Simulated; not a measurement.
**Geometry relaxation of KAsF$_{6}$ (part 1 of 3)**

System: KAsF$_{6}$ (R-3, 8 atoms in the cell).
Method: DFT PBE, scalar-relativistic, plane waves, PAW, no spin polarisation.

The structure derives from an entry of the Crystallography Open Database. Figures and captions count atoms from 1; the log counts them from 0 in places.

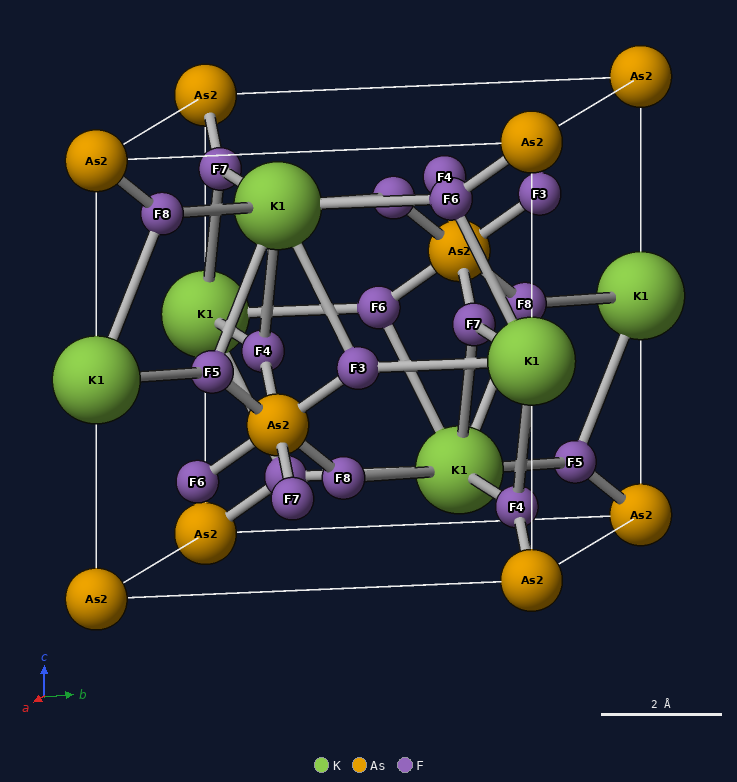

Figure 1. The starting structure (ball-and-stick view of the cell 3 times as large as that of the calculation, set on its symmetry axes, seen slightly off an axis; atoms are numbered from 1 in the order of the input).

Results in brief:

- outcome: converged
- space group (tolerance 0.01 Å): R-3 (148) → R-3m (166)
- electrons treated: 66
- free energy: −11246.8340 eV
- Fermi energy: 2.418 eV
- gap on the k-point mesh: 5.02 eV
- pressure: 0.00 GPa
- final volume: 125.69 Å³
- largest force (length of the vector) at the end: 0.003 eV/Å
- final cell: a = 5.067 Å, b = 5.067 Å, c = 5.067 Å, α = 98.17°, β = 98.17°, γ = 98.17°
- hardware: 4 threads of Arm Neoverse V2, 24 GiB of memory available, shared host
- wall time: 48 s (CPU time 3 min)
- peak memory: 0.54 GiB

Input:
```yaml
crystal:
  lattice:
    - [3.7873752153, 2.1866421001, 2.4715674004]
    - [-3.7873752153, 2.1866421001, 2.4715674004]
    - [0.0, -4.3732842002, 2.4715674004]
  atoms:
    - { symbol: K, position: [0.5, 0.5, 0.5] }
    - { symbol: As, position: [0.0, 0.0, 0.0] }
    - { symbol: F, position: [0.2684434281, 0.2278304871, 0.9225394922] }
    - { symbol: F, position: [0.9225394922, 0.2684434281, 0.2278304871] }
    - { symbol: F, position: [0.2278304871, 0.9225394922, 0.2684434281] }
    - { symbol: F, position: [0.7315565719, 0.7721695129, 0.0774605078] }
    - { symbol: F, position: [0.0774605078, 0.7315565719, 0.7721695129] }
    - { symbol: F, position: [0.7721695129, 0.0774605078, 0.7315565719] }
basis:
  ecutwfc: 420
kpoints:
  mp_grid: { grid: [6, 6, 6] }
hamiltonian:
  xc: pbe
scf:
  occupations: { method: gaussian, width: 0.02 }
output:
  forces: true
  stress: true
  eigenvalues: true
relax:
  adjacent_minimum: "off"
  f_tol: 0.005
  max_steps: 80
  cell: { stress_tol: 0.05 }
```

Launch command:
```bash
dft run input.yaml --threads 4 --pin off --max-ram 9216MiB --backend cpu --events-out ev --progress --plain --runs-dir out
```

Output:
```
Engine: dft, aarch64-unknown-linux-gnu
Pseudopotentials: kind: paw
Pseudopotential: K, paw, valence charge 9, recommended cutoff 420 eV (normal), K.paw
Pseudopotential: As, paw, valence charge 15, recommended cutoff 420 eV (normal), As.paw
Pseudopotential: F, paw, valence charge 7, recommended cutoff 420 eV (normal), F.paw
Functional definition: PBE
  parameter kappa = 0.804
  parameter beta = 0.06672455060314922
  exchange = pbe_x(kappa = kappa, mu = beta*pi^2/3)
  correlation = pbe_c(beta = beta)
Crystal: 8 atoms, lattice volume = 122.812 Å³
Basis set: ecut = 420 eV, 2379 PW (Γ), exchange–correlation on 72×72×72 points (8 copies of the dense FFT grid, shifted against one another)
Bands: 41, of which v1, the nominal top of the filled ones, is band 33 counted from 1 (32 counted from 0)
Symmetry: 6 space group operations
Space group: R-3 (ITA 148), of the structure as read, at distance tolerance 5.0e-5 Å
k-points: 40 of 216
Non-local potential: K, projectors of the file, l = 0: 3, l = 1: 2, l = 2: 2
Non-local potential: As, projectors of the file, l = 0: 2, l = 1: 2, l = 2: 3, l = 3: 1
Non-local potential: F, projectors of the file, l = 0: 2, l = 1: 2, l = 2: 1
PAW form: soft (Blöchl's): semilocal exchange-correlation on the pseudo side does not see the compensation charge
PAW one-centre angular grid: K, 110 points (default); XC on 64 Gauss nodes
PAW one-centre angular grid: As, 590 points (default); XC on 64 Gauss nodes
PAW one-centre angular grid: F, 110 points (default); XC on 64 Gauss nodes
Initial density: superposition of atomic densities (neutral atoms: chi_scale 0, normalization atom), corrected by the library's trained network
Initial wavefunctions: pseudopotential atomic-orbital guess
Functional: x = pbe(κ = 0.804, μ = 0.2195149727645171), c = pbe(β = 0.06672455060314922)
SCF iter   1: F=—  HF=-11246.829615 eV  |F-HF|=—  |Δ(HF+E_count)|=         —  Δρ=1.12e-3  dr2=6.93e-4  ethr=1.77e-3  ⟨swp⟩=6.8  Hψ=7405  notcnv=0
preconditioner: auto → Resta (q_TF=auto, 2.460 Å⁻¹)  ε∞=2.8  [insulator: Δε(μ)=5.067 eV  Ē_g=18.496 eV  σ=0.020 eV  W_gap=1.00  n_scr=24 (ndim 8)  ℏωp=25.1 eV  f_vac=0.239  D(μ)=0.00/eV (n_scr^D=0)  ε∞_Penn≈2.8]
SCF iter   2: F=—  HF=-11246.829963 eV  |F-HF|=—  |Δ(HF+E_count)|=   3.47e-4  Δρ=5.60e-4  dr2=1.44e-4  ethr=1.05e-6  ⟨swp⟩=2.0  Hψ=3392  notcnv=0  defer=91
SCF iter   3: F=—  HF=-11246.830219 eV  |F-HF|=—  |Δ(HF+E_count)|=   2.57e-4  Δρ=2.12e-4  dr2=3.13e-5  ethr=2.18e-7  ⟨swp⟩=2.0  Hψ=2755  notcnv=0  defer=91
SCF iter   4: F=—  HF=-11246.830251 eV  |F-HF|=—  |Δ(HF+E_count)|=   3.18e-5  Δρ=4.48e-5  dr2=3.90e-6  ethr=4.74e-8  ⟨swp⟩=3.0  Hψ=3262  notcnv=0  defer=91
SCF iter   5: F=—  HF=-11246.830251 eV  |F-HF|=—  |Δ(HF+E_count)|=   3.05e-7  Δρ=1.98e-5  dr2=4.00e-7  ethr=5.91e-9  ⟨swp⟩=2.0  Hψ=2553  notcnv=0  defer=91
SCF iter   6: F=—  HF=-11246.830251 eV  |F-HF|=—  |Δ(HF+E_count)|=   1.08e-8  Δρ=1.10e-5  dr2=1.25e-7  ethr=1.52e-10  ⟨swp⟩=8.9  Hψ=7382  notcnv=0
SCF iter   7: F=-11246.830251 eV  HF=-11246.830251 eV  |F-HF|=4.02e-9  |Δ(HF+E_count)|=   9.47e-9  Δρ=3.11e-6  dr2=8.57e-9  ethr=1.52e-10  ⟨swp⟩=4.0  Hψ=5181  notcnv=0
SCF 1 converged in 7 iterations: F = -11246.830251 eV  dr2 = 8.57e-9
  greatest PAW one-centre occupation: 1.000 electrons in one spin orbital (limit 2), on the As atom at site 1 (counted from 0), in its partial waves of l = 2
relax step   1: F+E_penalty+E_count = -11246.83025118 eV  Δ(F+E_penalty+E_count) = +0.000e0 eV  max|allowed force component| = 1.977e-3 eV/Å  Δτ_max = 0.0000 Å  P = +0.295 GPa  Ω = 122.812 Å³  (7 SCF iters, dr2 threshold 1.00e-7 eV, accepted)
Crystal: 8 atoms, lattice volume = 124.878 Å³
Basis set: ecut = 420 eV, 2451 PW (Γ), exchange–correlation on 72×72×72 points (8 copies of the dense FFT grid, shifted against one another)
Initial density: handed on by an earlier stage of this run
Initial wavefunctions: those handed on with the density
iter 1 solved again at ethr=4.15e-6 eV; its pass at ethr=3.10e-3 eV (dr2=2.74e-3 eV) is discarded
SCF iter   1: F=—  HF=-11246.824247 eV  |F-HF|=—  |Δ(HF+E_count)|=         —  Δρ=3.43e-3  dr2=2.77e-3  ethr=4.15e-6  ⟨swp⟩=2.2  Hψ=7458  notcnv=0
preconditioner: auto → Resta (q_TF=auto, 2.453 Å⁻¹)  ε∞=2.8  [insulator: Δε(μ)=5.082 eV  Ē_g=18.464 eV  σ=0.020 eV  W_gap=1.00  n_scr=24 (ndim 8)  ℏωp=24.9 eV  f_vac=0.253  D(μ)=0.00/eV (n_scr^D=0)  ε∞_Penn≈2.8]
SCF iter   2: F=—  HF=-11246.824010 eV  |F-HF|=—  |Δ(HF+E_count)|=   2.37e-4  Δρ=1.66e-3  dr2=7.18e-4  ethr=4.15e-6  ⟨swp⟩=2.7  Hψ=2790  notcnv=0
SCF iter   3: F=—  HF=-11246.823986 eV  |F-HF|=—  |Δ(HF+E_count)|=   2.37e-5  Δρ=4.01e-4  dr2=1.30e-4  ethr=1.09e-6  ⟨swp⟩=3.0  Hψ=3119  notcnv=0
SCF iter   4: F=—  HF=-11246.823995 eV  |F-HF|=—  |Δ(HF+E_count)|=   8.61e-6  Δρ=9.91e-5  dr2=1.43e-5  ethr=1.97e-7  ⟨swp⟩=2.0  Hψ=2926  notcnv=0
SCF iter   5: F=—  HF=-11246.823991 eV  |F-HF|=—  |Δ(HF+E_count)|=   3.12e-6  Δρ=2.16e-5  dr2=5.96e-7  ethr=2.16e-8  ⟨swp⟩=3.0  Hψ=3083  notcnv=0
SCF iter   6: F=-11246.823991 eV  HF=-11246.823991 eV  |F-HF|=5.96e-8  |Δ(HF+E_count)|=   8.80e-8  Δρ=6.20e-6  dr2=2.82e-8  ethr=4.24e-10  ⟨swp⟩=6.2  Hψ=6920  notcnv=0
SCF 2 converged in 6 iterations: F = -11246.823991 eV  dr2 = 2.82e-8
[... from here on the iterations of each SCF are left out, up to the last one ...]
relax step   2: F+E_penalty+E_count = -11246.82399143 eV  Δ(F+E_penalty+E_count) = +6.260e-3 eV  max|allowed force component| = 1.164e-2 eV/Å  Δτ_max = 0.0110 Å  P = -0.044 GPa  Ω = 124.878 Å³  energy of the carried Pulay correction = -7.675e-3 eV  (6 SCF iters, dr2 threshold 2.80e-7 eV, accepted)
Crystal: 8 atoms, lattice volume = 124.415 Å³
Basis set: ecut = 420 eV, 2427 PW (Γ), exchange–correlation on 72×72×72 points (8 copies of the dense FFT grid, shifted against one another)
preconditioner: auto → Resta (q_TF=auto, 2.455 Å⁻¹)  ε∞=2.8  [insulator: Δε(μ)=5.057 eV  Ē_g=18.455 eV  σ=0.020 eV  W_gap=1.00  n_scr=24 (ndim 8)  ℏωp=24.9 eV  f_vac=0.249  D(μ)=0.00/eV (n_scr^D=0)  ε∞_Penn≈2.8]
SCF 3 converged in 6 iterations: F = -11246.825974 eV  dr2 = 3.25e-9
relax step   3: F+E_penalty+E_count = -11246.82597422 eV  Δ(F+E_penalty+E_count) = -1.983e-3 eV  max|allowed force component| = 3.773e-3 eV/Å  Δτ_max = 0.0054 Å  P = +0.012 GPa  Ω = 124.415 Å³  energy of the carried Pulay correction = -5.967e-3 eV  (6 SCF iters, dr2 threshold 2.11e-8 eV, accepted)
Crystal: 8 atoms, lattice volume = 124.338 Å³
preconditioner: auto → Resta (q_TF=auto, 2.455 Å⁻¹)  ε∞=2.8  [insulator: Δε(μ)=5.049 eV  Ē_g=18.460 eV  σ=0.020 eV  W_gap=1.00  n_scr=24 (ndim 8)  ℏωp=24.9 eV  f_vac=0.250  D(μ)=0.00/eV (n_scr^D=0)  ε∞_Penn≈2.8]
SCF 4 converged in 8 iterations: F = -11246.826446 eV  dr2 = 2.14e-11
relax step   4: F+E_penalty+E_count = -11246.82644592 eV  Δ(F+E_penalty+E_count) = -4.717e-4 eV  max|allowed force component| = 3.913e-3 eV/Å  Δτ_max = 0.0146 Å  P = +0.004 GPa  Ω = 124.338 Å³  energy of the carried Pulay correction = -5.685e-3 eV  (8 SCF iters, accepted)
Crystal: 8 atoms, lattice volume = 124.443 Å³
Basis set: ecut = 420 eV, 2439 PW (Γ), exchange–correlation on 72×72×72 points (8 copies of the dense FFT grid, shifted against one another)
preconditioner: auto → Resta (q_TF=auto, 2.455 Å⁻¹)  ε∞=2.8  [insulator: Δε(μ)=5.030 eV  Ē_g=18.457 eV  σ=0.020 eV  W_gap=1.00  n_scr=24 (ndim 8)  ℏωp=24.9 eV  f_vac=0.250  D(μ)=0.00/eV (n_scr^D=0)  ε∞_Penn≈2.8]
SCF 5 converged in 9 iterations: F = -11246.826268 eV  dr2 = 1.56e-12
relax step   5: F+E_penalty+E_count = -11246.82626807 eV  Δ(F+E_penalty+E_count) = +1.778e-4 eV  max|allowed force component| = 1.640e-2 eV/Å  Δτ_max = 0.0328 Å  P = -0.063 GPa  Ω = 124.443 Å³  energy of the carried Pulay correction = -6.071e-3 eV  (9 SCF iters, accepted)
Crystal: 8 atoms, lattice volume = 124.513 Å³
Basis set: ecut = 420 eV, 2445 PW (Γ), exchange–correlation on 72×72×72 points (8 copies of the dense FFT grid, shifted against one another)
preconditioner: auto → Resta (q_TF=auto, 2.454 Å⁻¹)  ε∞=2.8  [insulator: Δε(μ)=5.030 eV  Ē_g=18.461 eV  σ=0.020 eV  W_gap=1.00  n_scr=24 (ndim 8)  ℏωp=24.9 eV  f_vac=0.250  D(μ)=0.00/eV (n_scr^D=0)  ε∞_Penn≈2.8]
SCF 6 converged in 6 iterations: F = -11246.826116 eV  dr2 = 3.34e-9
relax step   6: F+E_penalty+E_count = -11246.82611643 eV  Δ(F+E_penalty+E_count) = +1.516e-4 eV  max|allowed force component| = 7.555e-3 eV/Å  Δτ_max = 0.0169 Å  P = -0.027 GPa  Ω = 124.513 Å³  energy of the carried Pulay correction = -6.332e-3 eV  (6 SCF iters, dr2 threshold 1.68e-8 eV, accepted)
Crystal: 8 atoms, lattice volume = 124.613 Å³
preconditioner: auto → Resta (q_TF=auto, 2.454 Å⁻¹)  ε∞=2.8  [insulator: Δε(μ)=5.028 eV  Ē_g=18.461 eV  σ=0.020 eV  W_gap=1.00  n_scr=24 (ndim 8)  ℏωp=24.9 eV  f_vac=0.248  D(μ)=0.00/eV (n_scr^D=0)  ε∞_Penn≈2.8]
SCF 7 converged in 6 iterations: F = -11246.825815 eV  dr2 = 2.81e-9
relax step   7: F+E_penalty+E_count = -11246.82581465 eV  Δ(F+E_penalty+E_count) = +3.018e-4 eV  max|allowed force component| = 5.036e-3 eV/Å  Δτ_max = 0.0204 Å  P = -0.027 GPa  Ω = 124.613 Å³  energy of the carried Pulay correction = -6.700e-3 eV  (6 SCF iters, dr2 threshold 3.57e-9 eV, accepted)
Crystal: 8 atoms, lattice volume = 124.625 Å³
preconditioner: auto → Resta (q_TF=auto, 2.454 Å⁻¹)  ε∞=2.8  [insulator: Δε(μ)=5.027 eV  Ē_g=18.462 eV  σ=0.020 eV  W_gap=1.00  n_scr=24 (ndim 8)  ℏωp=24.9 eV  f_vac=0.249  D(μ)=0.00/eV (n_scr^D=0)  ε∞_Penn≈2.8]
SCF 8 converged in 6 iterations: F = -11246.825799 eV  dr2 = 1.17e-9
relax step   8: F+E_penalty+E_count = -11246.82579888 eV  Δ(F+E_penalty+E_count) = +1.577e-5 eV  max|allowed force component| = 6.447e-4 eV/Å  Δτ_max = 0.0154 Å  P = -0.002 GPa  Ω = 124.625 Å³  energy of the carried Pulay correction = -6.746e-3 eV  (6 SCF iters, dr2 threshold 1.59e-9 eV, accepted)
Crystal: 8 atoms, lattice volume = 124.664 Å³
preconditioner: auto → Resta (q_TF=auto, 2.454 Å⁻¹)  ε∞=2.8  [insulator: Δε(μ)=5.018 eV  Ē_g=18.458 eV  σ=0.020 eV  W_gap=1.00  n_scr=24 (ndim 8)  ℏωp=24.9 eV  f_vac=0.251  D(μ)=0.00/eV (n_scr^D=0)  ε∞_Penn≈2.8]
SCF 9 converged in 8 iterations: F = -11246.825659 eV  dr2 = 3.68e-11
relax step   9: F+E_penalty+E_count = -11246.82565851 eV  Δ(F+E_penalty+E_count) = +1.404e-4 eV  max|allowed force component| = 9.943e-3 eV/Å  Δτ_max = 0.0219 Å  P = -0.049 GPa  Ω = 124.664 Å³  energy of the carried Pulay correction = -6.889e-3 eV  (8 SCF iters, accepted)
Crystal: 8 atoms, lattice volume = 124.644 Å³
preconditioner: auto → Resta (q_TF=auto, 2.454 Å⁻¹)  ε∞=2.8  [insulator: Δε(μ)=5.024 eV  Ē_g=18.463 eV  σ=0.020 eV  W_gap=1.00  n_scr=24 (ndim 8)  ℏωp=24.9 eV  f_vac=0.251  D(μ)=0.00/eV (n_scr^D=0)  ε∞_Penn≈2.8]
SCF 10 converged in 4 iterations: F = -11246.825747 eV  dr2 = 5.31e-9
relax step  10: F+E_penalty+E_count = -11246.82574714 eV  Δ(F+E_penalty+E_count) = -8.863e-5 eV  max|allowed force component| = 5.025e-4 eV/Å  Δτ_max = 0.0005 Å  P = -0.002 GPa  Ω = 124.644 Å³  energy of the carried Pulay correction = -6.815e-3 eV  (4 SCF iters, dr2 threshold 7.43e-9 eV, accepted)
Initial wavefunctions: pseudopotential atomic-orbital guess (no wavefunctions were taken with the density)
preconditioner: auto → Resta (q_TF=auto, 2.454 Å⁻¹)  ε∞=2.8  [insulator: Δε(μ)=5.025 eV  Ē_g=18.462 eV  σ=0.020 eV  W_gap=1.00  n_scr=24 (ndim 8)  ℏωp=24.9 eV  f_vac=0.251  D(μ)=0.00/eV (n_scr^D=0)  ε∞_Penn≈2.8]
SCF 11 converged in 7 iterations: F = -11246.833650 eV  dr2 = 4.98e-12
relax step  11: F+E_penalty+E_count = -11246.83365002 eV  Δ(F+E_penalty+E_count) = -7.903e-3 eV  max|allowed force component| = 2.762e-4 eV/Å  Δτ_max = 0.0000 Å  P = +0.129 GPa  Ω = 124.644 Å³  stress off target by 1.54e-1 GPa  SCF on the basis re-selected at this cell (its energy is not comparable with the rows above)  (7 SCF iters)
basis re-selected at this cell: Δ(F+E_penalty+E_count) = -7.903e-3 eV, ΔP = +0.131 GPa vs the last step (what re-selecting the basis moved, of the pressure what is left beyond the Pulay correction that the steps carried, after the strain that the cell walked since its last selection, with what the two solves' SCF thresholds leave and, on support functions, any second-order correction that the steps lacked; it is no measure of the basis error at this ecutwfc). This SCF's stress stands 1.54e-1 GPa from its target on what of the cell is left free (relax.cell.stress_tol is 5.00e-2 GPa) and its largest allowed force component is 2.76e-4 eV/Å (relax.f_tol is 5.00e-3 eV/Å): not within both, so this SCF does not close the relaxation
Crystal: 8 atoms, lattice volume = 125.271 Å³
preconditioner: auto → Resta (q_TF=auto, 2.452 Å⁻¹)  ε∞=2.8  [insulator: Δε(μ)=5.029 eV  Ē_g=18.451 eV  σ=0.020 eV  W_gap=1.00  n_scr=24 (ndim 8)  ℏωp=24.8 eV  f_vac=0.254  D(μ)=0.00/eV (n_scr^D=0)  ε∞_Penn≈2.8]
SCF 12 converged in 5 iterations: F = -11246.831662 eV  dr2 = 5.34e-8
relax step  12: F+E_penalty+E_count = -11246.83166162 eV  Δ(F+E_penalty+E_count) = +1.988e-3 eV  max|allowed force component| = 7.888e-4 eV/Å  Δτ_max = 0.0033 Å  P = +0.034 GPa  Ω = 125.271 Å³  energy of the carried Pulay correction = -2.353e-3 eV  (5 SCF iters, dr2 threshold 5.89e-8 eV, accepted)
preconditioner: auto → Resta (q_TF=auto, 2.452 Å⁻¹)  ε∞=2.8  [insulator: Δε(μ)=5.025 eV  Ē_g=18.446 eV  σ=0.020 eV  W_gap=1.00  n_scr=24 (ndim 8)  ℏωp=24.8 eV  f_vac=0.254  D(μ)=0.00/eV (n_scr^D=0)  ε∞_Penn≈2.8]
SCF 13 converged in 6 iterations: F = -11246.834009 eV  dr2 = 1.99e-11
relax step  13: F+E_penalty+E_count = -11246.83400904 eV  Δ(F+E_penalty+E_count) = -2.347e-3 eV  max|allowed force component| = 7.295e-4 eV/Å  Δτ_max = 0.0000 Å  P = +0.053 GPa  Ω = 125.271 Å³  stress off target by 6.40e-2 GPa  SCF on the basis re-selected at this cell (its energy is not comparable with the rows above)  (6 SCF iters)
basis re-selected at this cell: Δ(F+E_penalty+E_count) = -2.347e-3 eV, ΔP = +0.019 GPa vs the last step (what re-selecting the basis moved, of the pressure what is left beyond the Pulay correction that the steps carried, after the strain that the cell walked since its last selection, with what the two solves' SCF thresholds leave and, on support functions, any second-order correction that the steps lacked; it is no measure of the basis error at this ecutwfc). This SCF's stress stands 6.40e-2 GPa from its target on what of the cell is left free (relax.cell.stress_tol is 5.00e-2 GPa) and its largest allowed force component is 7.30e-4 eV/Å (relax.f_tol is 5.00e-3 eV/Å): not within both, so this SCF does not close the relaxation
Crystal: 8 atoms, lattice volume = 125.598 Å³
preconditioner: auto → Resta (q_TF=auto, 2.451 Å⁻¹)  ε∞=2.8  [insulator: Δε(μ)=5.031 eV  Ē_g=18.442 eV  σ=0.020 eV  W_gap=1.00  n_scr=24 (ndim 8)  ℏωp=24.8 eV  f_vac=0.255  D(μ)=0.00/eV (n_scr^D=0)  ε∞_Penn≈2.8]
SCF 14 converged in 6 iterations: F = -11246.832868 eV  dr2 = 1.69e-9
relax step  14: F+E_penalty+E_count = -11246.83286821 eV  Δ(F+E_penalty+E_count) = +1.141e-3 eV  max|allowed force component| = 5.590e-3 eV/Å  Δτ_max = 0.0026 Å  P = +0.029 GPa  Ω = 125.598 Å³  energy of the carried Pulay correction = -1.217e-3 eV  (6 SCF iters, dr2 threshold 1.02e-8 eV, accepted)
Crystal: 8 atoms, lattice volume = 125.693 Å³
Basis set: ecut = 420 eV, 2457 PW (Γ), exchange–correlation on 72×72×72 points (8 copies of the dense FFT grid, shifted against one another)
preconditioner: auto → Resta (q_TF=auto, 2.451 Å⁻¹)  ε∞=2.8  [insulator: Δε(μ)=5.025 eV  Ē_g=18.435 eV  σ=0.020 eV  W_gap=1.00  n_scr=24 (ndim 8)  ℏωp=24.8 eV  f_vac=0.254  D(μ)=0.00/eV (n_scr^D=0)  ε∞_Penn≈2.8]
SCF 15 converged in 7 iterations: F = -11246.832530 eV  dr2 = 5.33e-10
relax step  15: F+E_penalty+E_count = -11246.83252951 eV  Δ(F+E_penalty+E_count) = +3.387e-4 eV  max|allowed force component| = 2.468e-3 eV/Å  Δτ_max = 0.0159 Å  P = -0.011 GPa  Ω = 125.693 Å³  energy of the carried Pulay correction = -1.576e-3 eV  (7 SCF iters, dr2 threshold 1.95e-9 eV, accepted)
iter 1 solved again at ethr=5.42e-8 eV; its pass at ethr=3.10e-3 eV (dr2=3.57e-5 eV) is discarded
SCF iter   1: F=—  HF=-11246.834059 eV  |F-HF|=—  |Δ(HF+E_count)|=         —  Δρ=6.33e-5  dr2=3.05e-7  ethr=5.42e-8  ⟨swp⟩=3.0  Hψ=11644  notcnv=0
preconditioner: auto → Resta (q_TF=auto, 2.451 Å⁻¹)  ε∞=2.8  [insulator: Δε(μ)=5.024 eV  Ē_g=18.435 eV  σ=0.020 eV  W_gap=1.00  n_scr=24 (ndim 8)  ℏωp=24.8 eV  f_vac=0.254  D(μ)=0.00/eV (n_scr^D=0)  ε∞_Penn≈2.8]
SCF iter   2: F=—  HF=-11246.834007 eV  |F-HF|=—  |Δ(HF+E_count)|=   5.16e-5  Δρ=3.06e-5  dr2=7.56e-8  ethr=4.63e-10  ⟨swp⟩=2.0  Hψ=2793  notcnv=0
SCF iter   3: F=—  HF=-11246.834040 eV  |F-HF|=—  |Δ(HF+E_count)|=   3.27e-5  Δρ=1.03e-5  dr2=7.55e-9  ethr=1.14e-10  ⟨swp⟩=2.0  Hψ=2421  notcnv=0
SCF iter   4: F=—  HF=-11246.834043 eV  |F-HF|=—  |Δ(HF+E_count)|=   3.77e-6  Δρ=3.11e-7  dr2=6.03e-11  ethr=1.00e-12  ⟨swp⟩=3.4  Hψ=7334  notcnv=0
SCF iter   5: F=-11246.834043 eV  HF=-11246.834043 eV  |F-HF|=2.73e-11  |Δ(HF+E_count)|=  6.37e-11  Δρ=1.12e-7  dr2=1.22e-11  ethr=1.00e-12  ⟨swp⟩=4.0  Hψ=5385  notcnv=0
SCF 16 converged in 5 iterations: F = -11246.834043 eV  dr2 = 1.22e-11
relax step  16: F+E_penalty+E_count = -11246.83404346 eV  Δ(F+E_penalty+E_count) = -1.514e-3 eV  max|allowed force component| = 2.401e-3 eV/Å  Δτ_max = 0.0000 Å  P = -0.004 GPa  Ω = 125.693 Å³  stress off target by 9.63e-3 GPa  SCF on the basis re-selected at this cell (its energy is not comparable with the rows above)  (5 SCF iters)
```

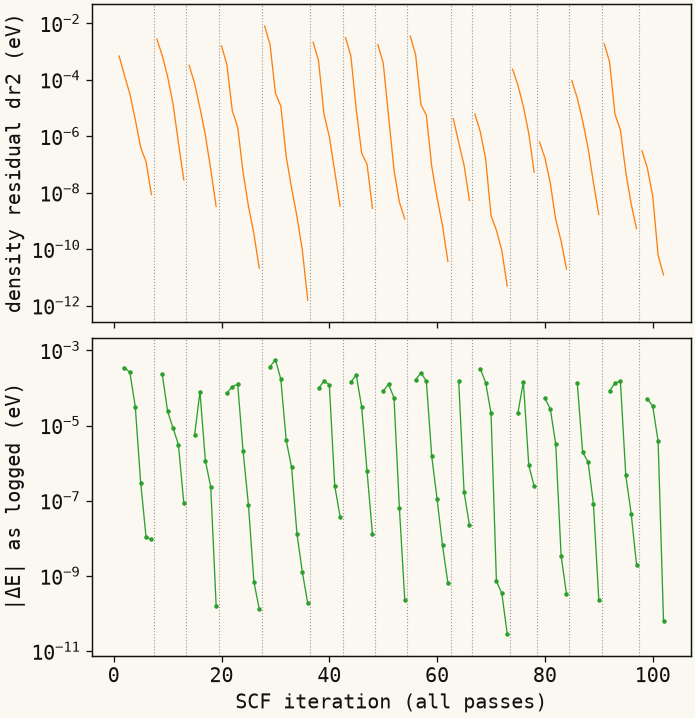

Figure 2. Convergence of the self-consistent field: density residual dr2 and size of the energy change against the SCF iteration. The dotted lines part the SCF passes of the relaxation: geometry steps, rejected trials and re-solves on a re-selected basis. The 16 passes take 4 to 9 iterations each, 102 in all.
